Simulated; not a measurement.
## Geometry relaxation of TaAs2 (part 3 of 3)

TaAs2 (slab, 18 atoms in the cell); DFT PBE, scalar-relativistic, plane waves, PAW, no spin polarisation; cutoff 420 eV, 10×5×1 k-mesh, Gaussian smearing of 0.1 eV. The structure derives from a Materials Project entry. It belongs to a series of runs on one base structure; here: (1 0 0) slab, atoms relaxed.

Geometry of the input (Å; fractional positions):
```
3.4191  0.0000  0.0000
0.0000  7.8397  0.0000
0.0000  0.0000  25.7432
As 0.0000  0.5380  0.2913
As 0.5000  0.1455  0.3059
Ta 0.5000  0.8035  0.3112
Ta 0.0000  0.3016  0.3704
As 0.0000  0.9597  0.3757
As 0.5000  0.5672  0.3903
As 0.5000  0.2397  0.4505
As 0.0000  0.8472  0.4651
Ta 0.0000  0.5053  0.4704
Ta 0.5000  0.0033  0.5296
As 0.5000  0.6614  0.5349
As 0.0000  0.2689  0.5495
As 0.0000  0.9414  0.6097
As 0.5000  0.5489  0.6243
Ta 0.5000  0.2070  0.6296
Ta 0.0000  0.7050  0.6888
As 0.0000  0.3631  0.6941
As 0.5000  0.9706  0.7087
```

Output, continued:
```
  k-point 17: bands = ["-63.5670", "-63.5670", "-63.5239", "-63.5239", "-63.4529", "-63.4528", "-31.0630", "-31.0630", "-31.0423", "-31.0423", "-31.0012", "-31.0012", "-30.9848", "-30.9848", "-30.9614", "-30.9614", "-30.9596", "-30.9596", "-30.9375", "-30.9375", "-30.9268", "-30.9268", "-30.9042", "-30.9042", "-30.8775", "-30.8775", "-30.8168", "-30.8168", "-30.7939", "-30.7939", "-30.7894", "-30.7894", "-30.7810", "-30.7810", "-30.7620", "-30.7620", "-30.7548", "-30.7548", "-30.7306", "-30.7306", "-30.7273", "-30.7273", "-30.7093", "-30.7093", "-30.6942", "-30.6942", "-30.6409", "-30.6409", "-30.6356", "-30.6356", "-30.5718", "-30.5718", "-30.5709", "-30.5709", "-30.5483", "-30.5483", "-30.5334", "-30.5334", "-30.5223", "-30.5223", "-30.4985", "-30.4985", "-30.4798", "-30.4798", "-30.4353", "-30.4353", "-30.1925", "-30.1925", "-30.1542", "-30.1542", "-30.0973", "-30.0973", "-30.0756", "-30.0756", "-30.0391", "-30.0391", "-30.0107", "-30.0107", "-29.9693", "-29.9693", "-29.8581", "-29.8581", "-29.8053", "-29.8053", "-6.9416", "-6.9416", "-6.5088", "-6.5087", "-5.6688", "-5.6688", "-5.4674", "-5.4674", "-5.3098", "-5.3098", "-5.1035", "-5.1035", "-1.4638", "-1.4638", "-0.8724", "-0.8724", "-0.4687", "-0.4687", "0.0058", "0.0058", "0.4557", "0.4557", "0.7676", "0.7676", "1.3201", "1.3201", "1.6310", "1.6310", "1.9506", "1.9506", "2.0739", "2.0739", "2.4186", "2.4186", "2.6807", "2.6807", "2.8090", "2.8090", "3.0524", "3.0524", "3.1920", "3.1920", "3.6975", "3.6975", "4.4717", "4.4717", "5.1565", "5.1565", "5.7844", "5.7844", "5.9604", "5.9604", "6.1516", "6.1516", "6.8358", "6.8358", "7.2553", "7.2553", "7.5939", "7.5939", "7.9038", "7.9038", "7.9800", "7.9800", "8.2820", "8.2820", "8.4598", "8.4598", "9.1956", "9.1956", "9.2359"]
--- Relaxed structure (7 steps of the walk, 7 accepted, 0 SCFs on fresh bases) ---
  F+E_penalty+E_count = -117870.67801179 eV   max|allowed force component| = 8.132e-3 eV/Å
  atoms:
    - { symbol: As, position: [-8.8095943906943e-19, 0.5661514006924988, 0.29028535469245337] }
    - { symbol: As, position: [0.5, 0.14163969840469068, 0.3025151079315824] }
    - { symbol: Ta, position: [0.5, 0.7970745770593755, 0.31602233855423145] }
    - { symbol: Ta, position: [-1.6387546254200997e-18, 0.3036845897352056, 0.36847143396391513] }
    - { symbol: As, position: [-7.235756595684115e-19, 0.965721882996029, 0.37483841794773787] }
    - { symbol: As, position: [0.5, 0.5642391450143012, 0.3900909913721356] }
    - { symbol: As, position: [0.5, 0.2381744536126188, 0.44924621796693] }
    - { symbol: As, position: [8.335698230379208e-19, 0.8466795457602123, 0.46611999850120966] }
    - { symbol: Ta, position: [6.416866475360688e-20, 0.5025480319631268, 0.47047175106673683] }
    - { symbol: Ta, position: [0.5, 0.006030786273051599, 0.5295282866153133] }
    - { symbol: As, position: [0.5, 0.6618990647703442, 0.5338800227619251] }
    - { symbol: As, position: [1.0583328654997482e-18, 0.27040451338076027, 0.5507536663014801] }
    - { symbol: As, position: [1.8683292678040327e-19, 0.9443393497147833, 0.6099090695162845] }
    - { symbol: As, position: [0.5, 0.5428570118443871, 0.6251616628892303] }
    - { symbol: Ta, position: [0.5, 0.20489427553477246, 0.6315283720271694] }
    - { symbol: Ta, position: [-4.012768690345003e-18, 0.7115041740044824, 0.6839777804893834] }
    - { symbol: As, position: [2.8710044968213224e-18, 0.36693900895506415, 0.6974848814806294] }
    - { symbol: As, position: [0.5, 0.9424272917842959, 0.7097146459216535] }
```

Trajectory as extended XYZ (Å, eV, eV/Å), 7 frames, from step=1 to step=7:
```
18
Lattice="3.4191 0.0000 0.0000 0.0000 7.8397 0.0000 0.0000 0.0000 25.7432" Properties=species:S:1:pos:R:3:forces:R:3 step=1 energy=-117870.10664
As    0.0000    4.2175    7.5000    0.0000   1.3503   0.1321
As    1.7095    1.1405    7.8761    0.0000  -0.2958  -0.2823
Ta    1.7095    6.2995    8.0118    0.0000  -1.0315   1.0001
Ta    0.0000    2.3645    9.5361    0.0000  -0.0061   0.0620
As    0.0000    7.5235    9.6718    0.0000   0.0191  -0.8899
As    1.7095    4.4465   10.0479    0.0000   0.0314  -0.5736
As    1.7095    1.8791   11.5976    0.0000   0.0249   0.0033
As    0.0000    6.6417   11.9737    0.0000  -0.1078   0.4206
Ta    0.0000    3.9610   12.1095    0.0000   0.0003   0.2195
Ta    1.7095    0.0260   13.6337    0.0000  -0.0003  -0.2195
As    1.7095    5.1850   13.7694    0.0000   0.1078  -0.4206
As    0.0000    2.1080   14.1456    0.0000  -0.0249  -0.0033
As    0.0000    7.3803   15.6952    0.0000  -0.0314   0.5736
As    1.7095    4.3033   16.0714    0.0000  -0.0191   0.8899
Ta    1.7095    1.6226   16.2071    0.0000   0.0061  -0.0620
Ta    0.0000    5.5273   17.7313    0.0000   1.0315  -1.0001
As    0.0000    2.8466   17.8671    0.0000   0.2958   0.2823
As    1.7095    7.6092   18.2432    0.0000  -1.3503  -0.1321
18
Lattice="3.4191 0.0000 0.0000 0.0000 7.8397 0.0000 0.0000 0.0000 25.7432" Properties=species:S:1:pos:R:3:forces:R:3 step=2 energy=-117870.55153
As    0.0000    4.4098    7.5318    0.0000  -0.2430  -0.1791
As    1.7095    1.0648    7.8216    0.0000   0.1087  -0.0851
Ta    1.7095    6.2079    8.1736    0.0000   0.3006  -0.8500
Ta    0.0000    2.3559    9.4972    0.0000  -0.0625   0.0321
As    0.0000    7.5201    9.6190    0.0000   0.4420   0.4639
As    1.7095    4.4121   10.0012    0.0000  -0.3669   0.7396
As    1.7095    1.8847   11.5850    0.0000  -0.1214  -0.0512
As    0.0000    6.6405   11.9801    0.0000  -0.0592   0.1818
Ta    0.0000    3.9586   12.1223    0.0000  -0.2000  -0.1873
Ta    1.7095    0.0285   13.6209    0.0000   0.1999   0.1871
As    1.7095    5.1862   13.7630    0.0000   0.0592  -0.1817
As    0.0000    2.1024   14.1582    0.0000   0.1214   0.0512
As    0.0000    7.4146   15.7420    0.0000   0.3669  -0.7396
As    1.7095    4.3067   16.1242    0.0000  -0.4420  -0.4639
Ta    1.7095    1.6311   16.2460    0.0000   0.0625  -0.0320
Ta    0.0000    5.6188   17.5696    0.0000  -0.3006   0.8500
As    0.0000    2.9223   17.9216    0.0000  -0.1087   0.0851
As    1.7095    7.4170   18.2114    0.0000   0.2430   0.1791
18
Lattice="3.4191 0.0000 0.0000 0.0000 7.8397 0.0000 0.0000 0.0000 25.7432" Properties=species:S:1:pos:R:3:forces:R:3 step=3 energy=-117870.67206
As    0.0000    4.4249    7.5008    0.0000   0.0739  -0.0426
As    1.7095    1.1061    7.7961    0.0000   0.0099  -0.0377
Ta    1.7095    6.2536    8.1446    0.0000  -0.0370  -0.0989
Ta    0.0000    2.3806    9.4847    0.0000  -0.0422   0.0443
As    0.0000    7.5663    9.6538    0.0000   0.0321   0.0249
As    1.7095    4.4264   10.0349    0.0000  -0.0797   0.1134
As    1.7095    1.8593   11.5595    0.0000   0.0508   0.0252
As    0.0000    6.6367   12.0090    0.0000  -0.0212  -0.0542
Ta    0.0000    3.9336   12.1103    0.0000   0.0548  -0.0288
Ta    1.7095    0.0535   13.6329    0.0000  -0.0547   0.0290
As    1.7095    5.1901   13.7341    0.0000   0.0212   0.0542
As    0.0000    2.1278   14.1837    0.0000  -0.0509  -0.0251
As    0.0000    7.4003   15.7083    0.0000   0.0797  -0.1134
As    1.7095    4.2604   16.0894    0.0000  -0.0322  -0.0249
Ta    1.7095    1.6065   16.2585    0.0000   0.0422  -0.0445
Ta    0.0000    5.5731   17.5986    0.0000   0.0369   0.0989
As    0.0000    2.8810   17.9470    0.0000  -0.0098   0.0378
As    1.7095    7.4018   18.2424    0.0000  -0.0739   0.0426
18
Lattice="3.4191 0.0000 0.0000 0.0000 7.8397 0.0000 0.0000 0.0000 25.7432" Properties=species:S:1:pos:R:3:forces:R:3 step=4 energy=-117870.67696
As    0.0000    4.4277    7.4811    0.0000   0.0333  -0.0050
As    1.7095    1.1061    7.7842    0.0000   0.0160   0.0101
Ta    1.7095    6.2488    8.1319    0.0000  -0.0626   0.0144
Ta    0.0000    2.3760    9.4846    0.0000   0.0135   0.0102
As    0.0000    7.5649    9.6450    0.0000   0.0182   0.0234
As    1.7095    4.4204   10.0416    0.0000   0.0057  -0.0155
As    1.7095    1.8687   11.5659    0.0000  -0.0216  -0.0079
As    0.0000    6.6342   11.9998    0.0000   0.0181  -0.0244
Ta    0.0000    3.9399   12.1145    0.0000  -0.0095  -0.0434
Ta    1.7095    0.0472   13.6287    0.0000   0.0094   0.0433
As    1.7095    5.1925   13.7434    0.0000  -0.0181   0.0244
As    0.0000    2.1184   14.1773    0.0000   0.0216   0.0079
As    0.0000    7.4064   15.7016    0.0000  -0.0057   0.0155
As    1.7095    4.2619   16.0982    0.0000  -0.0182  -0.0234
Ta    1.7095    1.6110   16.2586    0.0000  -0.0135  -0.0101
Ta    0.0000    5.5779   17.6113    0.0000   0.0626  -0.0144
As    0.0000    2.8810   17.9590    0.0000  -0.0160  -0.0101
As    1.7095    7.3991   18.2621    0.0000  -0.0333   0.0050
18
Lattice="3.4191 0.0000 0.0000 0.0000 7.8397 0.0000 0.0000 0.0000 25.7432" Properties=species:S:1:pos:R:3:forces:R:3 step=5 energy=-117870.67732
As    0.0000    4.4430    7.4718    0.0000  -0.0039  -0.0004
As    1.7095    1.1151    7.7880    0.0000  -0.0255  -0.0126
Ta    1.7095    6.2510    8.1412    0.0000   0.0101  -0.0305
Ta    0.0000    2.3820    9.4830    0.0000  -0.0050   0.0319
As    0.0000    7.5741    9.6529    0.0000  -0.0113   0.0001
As    1.7095    4.4212   10.0425    0.0000   0.0286  -0.0073
As    1.7095    1.8646   11.5657    0.0000   0.0288  -0.0086
As    0.0000    6.6376   12.0004    0.0000   0.0074   0.0100
Ta    0.0000    3.9412   12.1079    0.0000  -0.0302   0.0474
Ta    1.7095    0.0459   13.6353    0.0000   0.0302  -0.0473
As    1.7095    5.1892   13.7427    0.0000  -0.0074  -0.0100
As    0.0000    2.1224   14.1775    0.0000  -0.0288   0.0086
As    0.0000    7.4056   15.7007    0.0000  -0.0287   0.0073
As    1.7095    4.2526   16.0903    0.0000   0.0113  -0.0002
Ta    1.7095    1.6051   16.2602    0.0000   0.0050  -0.0320
Ta    0.0000    5.5758   17.6020    0.0000  -0.0101   0.0305
As    0.0000    2.8720   17.9552    0.0000   0.0255   0.0126
As    1.7095    7.3837   18.2714    0.0000   0.0040   0.0004
18
Lattice="3.4191 0.0000 0.0000 0.0000 7.8397 0.0000 0.0000 0.0000 25.7432" Properties=species:S:1:pos:R:3:forces:R:3 step=6 energy=-117870.67801
As    0.0000    4.4384    7.4729    0.0000  -0.0060  -0.0023
As    1.7095    1.1104    7.7877    0.0000   0.0043   0.0014
Ta    1.7095    6.2488    8.1354    0.0000   0.0022   0.0080
Ta    0.0000    2.3808    9.4856    0.0000   0.0008  -0.0080
As    0.0000    7.5709    9.6495    0.0000  -0.0020  -0.0013
As    1.7095    4.4234   10.0422    0.0000  -0.0019   0.0003
As    1.7095    1.8672   11.5650    0.0000   0.0001   0.0004
As    0.0000    6.6377   11.9994    0.0000  -0.0075   0.0025
Ta    0.0000    3.9398   12.1114    0.0000   0.0064   0.0001
Ta    1.7095    0.0473   13.6317    0.0000  -0.0064  -0.0001
As    1.7095    5.1891   13.7438    0.0000   0.0075  -0.0025
As    0.0000    2.1199   14.1782    0.0000  -0.0001  -0.0004
As    0.0000    7.4033   15.7010    0.0000   0.0019  -0.0003
As    1.7095    4.2558   16.0937    0.0000   0.0020   0.0013
Ta    1.7095    1.6063   16.2576    0.0000  -0.0008   0.0080
Ta    0.0000    5.5779   17.6078    0.0000  -0.0022  -0.0080
As    0.0000    2.8767   17.9555    0.0000  -0.0043  -0.0014
As    1.7095    7.3883   18.2703    0.0000   0.0060   0.0023
18
Lattice="3.4191 0.0000 0.0000 0.0000 7.8397 0.0000 0.0000 0.0000 25.7432" Properties=species:S:1:pos:R:3:forces:R:3 step=7 energy=-117870.67801
As    0.0000    4.4384    7.4729    0.0000  -0.0061  -0.0023
As    1.7095    1.1104    7.7877    0.0000   0.0044   0.0014
Ta    1.7095    6.2488    8.1354    0.0000   0.0021   0.0080
Ta    0.0000    2.3808    9.4856    0.0000   0.0007  -0.0081
As    0.0000    7.5709    9.6495    0.0000  -0.0020  -0.0013
As    1.7095    4.4234   10.0422    0.0000  -0.0019   0.0003
As    1.7095    1.8672   11.5650    0.0000   0.0001   0.0005
As    0.0000    6.6377   11.9994    0.0000  -0.0075   0.0025
Ta    0.0000    3.9398   12.1114    0.0000   0.0064   0.0001
Ta    1.7095    0.0473   13.6317    0.0000  -0.0064  -0.0001
As    1.7095    5.1891   13.7438    0.0000   0.0075  -0.0025
As    0.0000    2.1199   14.1782    0.0000  -0.0001  -0.0005
As    0.0000    7.4033   15.7010    0.0000   0.0019  -0.0003
As    1.7095    4.2558   16.0937    0.0000   0.0020   0.0013
Ta    1.7095    1.6063   16.2576    0.0000  -0.0007   0.0081
Ta    0.0000    5.5779   17.6078    0.0000  -0.0022  -0.0080
As    0.0000    2.8767   17.9555    0.0000  -0.0044  -0.0014
As    1.7095    7.3883   18.2703    0.0000   0.0061   0.0023
```

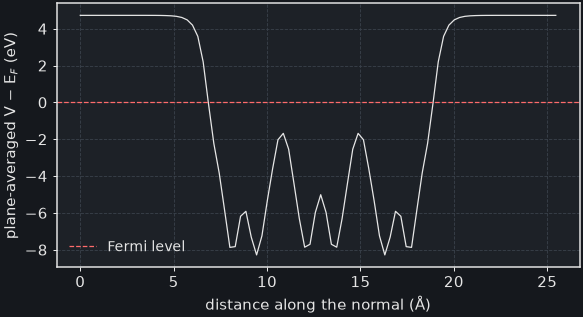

*Plane average of the electrostatic potential energy of an electron across the cell, from the Fermi level.*

The vacuum level lies 4.73 eV above the Fermi level.

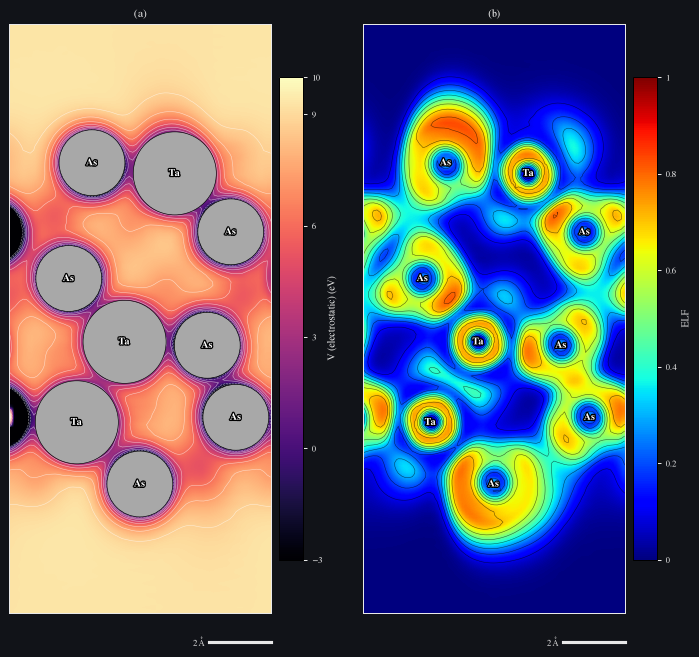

*(a) electrostatic potential energy of an electron; (b) ELF on the (100) plane of the calculation cell, a cut from vacuum to vacuum. Grey discs, where drawn, cover atomic cores.*

Atoms in the plane: As and Ta. As–As (2.53 Å): the ELF peaks at about 0.70 between the atoms. Ta–Ta (3.05 Å): the ELF is about 0.40 at the midpoint (no shared electron pair). Ta–As (2.64 Å): the ELF peaks at about 0.80 between the atoms, which marks a covalent bond. Ta–As (2.70 Å): the ELF peaks at about 0.75 between the atoms. The strong features right at Ta lie inside the PAW spheres (semicore, d or f shells) and say nothing about bonding. The plotted fields are those of the smooth pseudo-waves, so they aren't physical inside the PAW spheres.

The PBE relaxation behind this (18 atoms in its input) took 23 min (wall time) on 2 threads of Intel Xeon at 2.5 GHz (Skylake/Cascade Lake), with a peak memory of 2.3 GiB. The command was `dft run input.yaml --threads 2 --pin off --max-ram 5120MiB --backend cpu --events-out ev --progress --plain --runs-dir out`. The host was shared, so the time is rough. The program was a development build.
